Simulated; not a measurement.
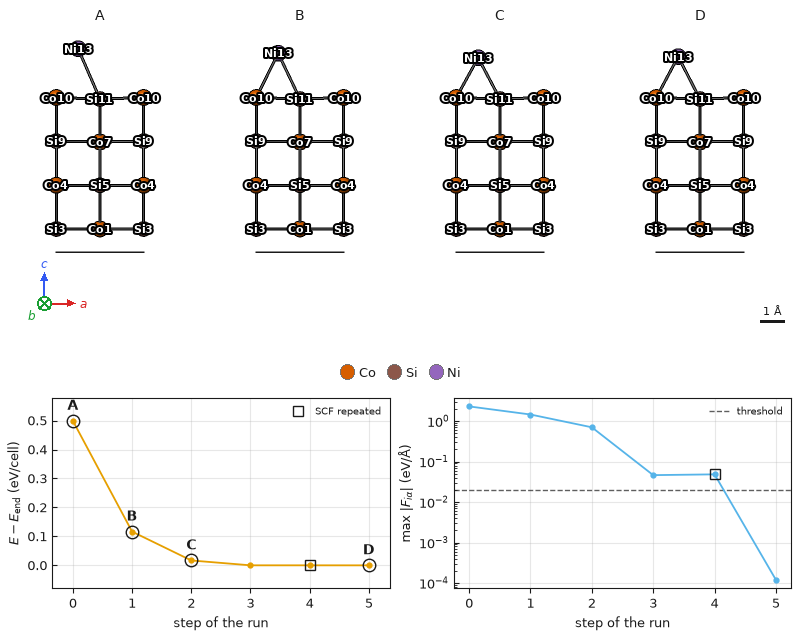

Frames of a constrained relaxation of a slab of composition Co$_{4}$Si$_{8}$Ni (cut from the Fm-3m phase), marked on the history of the run. Style: ball-and-stick. Shown: the cell of the calculation, outlined in the plane, without the vacuum, along the b axis.

Case: Ni over the place (1/4, 1/4) of the surface cell, its height relaxed. The slab is the (1 1 0) face of CoSi2 with Ni on it. 12 atoms are held fixed.

Level of theory: DFT PBEsol, scalar-relativistic, plane waves, PAW.

The input:
```yaml
crystal:
  lattice:
    - [3.7565103964, 0.0, 0.0]
    - [0.0, 5.3125079497, 0.0]
    - [0.0, 0.0, 24.6347655945]
  atoms:
    - { symbol: Co, position: [0.5, 0.5, 0.3450408313] }
    - { symbol: Si, position: [0.0, 0.75, 0.3450408313] }
    - { symbol: Si, position: [0.0, 0.25, 0.3450408313] }
    - { symbol: Co, position: [0.0, 0.0, 0.4212849178] }
    - { symbol: Si, position: [0.5, 0.25, 0.4212849178] }
    - { symbol: Si, position: [0.5, 0.75, 0.4212849178] }
    - { symbol: Co, position: [0.5, 0.5, 0.4968790201] }
    - { symbol: Si, position: [0.0, 0.7520075772, 0.4984957587] }
    - { symbol: Si, position: [0.0, 0.2479924228, 0.4984957587] }
    - { symbol: Co, position: [0.0, 0.0, 0.5745077798] }
    - { symbol: Si, position: [0.5, 0.2493189577, 0.5717684648] }
    - { symbol: Si, position: [0.5, 0.7506810423, 0.5717684648] }
    - { symbol: Ni, position: [0.25, 0.25, 0.6597531616], spin: 2.0 }
basis:
  ecutwfc: 420
kpoints:
  mp_grid: { grid: [8, 6, 1] }
hamiltonian:
  xc: pbesol
scf:
  occupations: { method: gaussian, width: 0.1 }
output:
  forces: true
  eigenvalues: true
  populations: true
  write_density: true
  write_potential: true
  elf: true
  volumetric_format: npy
magnetization:
  spin_polarized: true
relax:
  adjacent_minimum: "off"
  f_tol: 0.02
  max_steps: 25
  constraints:
    - { sites: [0, 1, 2, 3, 4, 5, 6, 7, 8, 9, 10, 11] }
    - { site: 12, fix: xy }
efield:
  axis: 3
  dipole_correction: true
  ramp_width: 0.04
```

Launched with:
```bash
dft run input.yaml --threads 4 --pin off --max-ram 10240MiB --backend cpu --events-out ev --progress --plain --runs-dir out
```

**Describe the path.**

Ni13 moves most: 0.34 Å along the normal (−c). Si and Co stay in place. The cell stays as it was. Among the contacts that change: Si11–Ni13 2.362 → 2.054 Å, Co10–Ni13 2.656 → 2.396 Å. Among the angles between lasting bonds that change: Co10–Si11–Ni13 107.4° → 110.4°, Co10–Si11–Ni13 69.5° → 66.5°. Over 4 accepted moves (5 points after the start) the energy falls by 0.499 eV per cell of the calculation. Largest force component left free by the constraints: 2.3 eV/Å at the start, 0.00012 eV/Å at the end. 1 step only repeated the SCF at the same geometry. The program noted that the starting moments weren't kept. From step 0 to 1: Ni13 moves most (0.19 Å), energy −0.382 eV per cell of the calculation. From step 1 to 2: Ni13 moves most (0.19 Å), energy −99.6 meV per cell of the calculation. From step 2 to 5: Ni13 moves most (0.05 Å), energy −16.9 meV per cell of the calculation.

```tsv
step	E − E(0), meV/atom	largest force component, eV/Å	note
0	0.00	2.3096	
1	-29.42	1.4574	
2	-37.08	0.7040	
3	-38.37	0.0463	
4	-38.37	0.0484	same geometry, SCF repeated
5	-38.38	0.0001
```

Limits of the set-up: the periodic images lie only 3.8 Å apart, so the values are limited by the cell's size.

The PBEsol relaxation behind this (13 atoms in its input) needed 10 min of wall time on 4 threads of Arm Neoverse V2, with a peak memory of 2 GiB. The host was shared, and the program was a development build.
